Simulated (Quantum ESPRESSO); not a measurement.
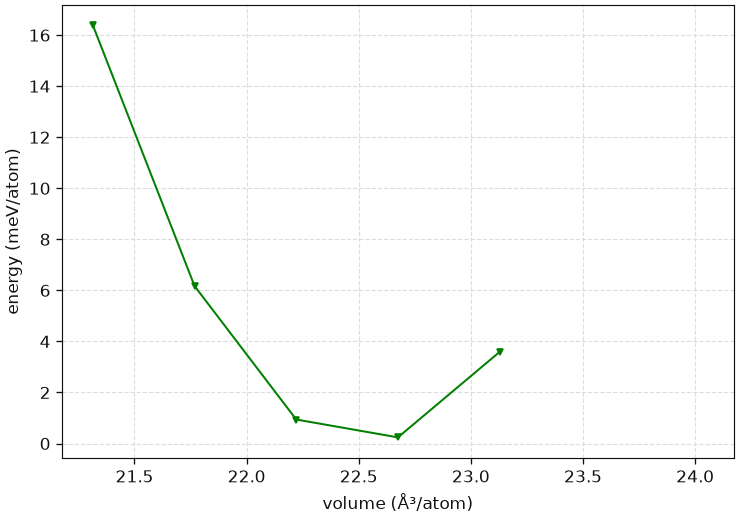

The picture above shows the energy against volume for AlAs, space group F-43m (No. 216).

Cell as given: a = 4.003 Å, b = 4.003 Å, c = 4.003 Å, α = 60.00°, β = 60.00°, γ = 60.00°; 2 atoms.

Method: plane-wave DFT, no spin polarisation; energies at scaled volumes of the given cell, shape and fractions fixed, counted from the fit's minimum, third-order Birch-Murnaghan fit (Quantum ESPRESSO 7.5). Level: AM05 with D4.

k mesh 8×8×8; occupations Fermi–Dirac; smearing width 0.05 eV; potentials PseudoDojo 0.4.1 SR PBE standard; wave cutoff 1143 eV; density cutoff 4572 eV.

The points at volume 23.58 Å³/atom and 24.04 Å³/atom are left out of the plot. What values does the calculation give there?

| volume (Å³/atom) | energy (meV/atom) |
| --- | --- |
| 23.58 | 10.59 |
| 24.04 | 20.87 |

Note: potentials made for another functional.

The AM05+D4 equation of state behind this (2 atoms in its input) took 2.7 min of wall time on one thread of AMD EPYC 7B13 (Zen 3). The host was shared with other jobs.
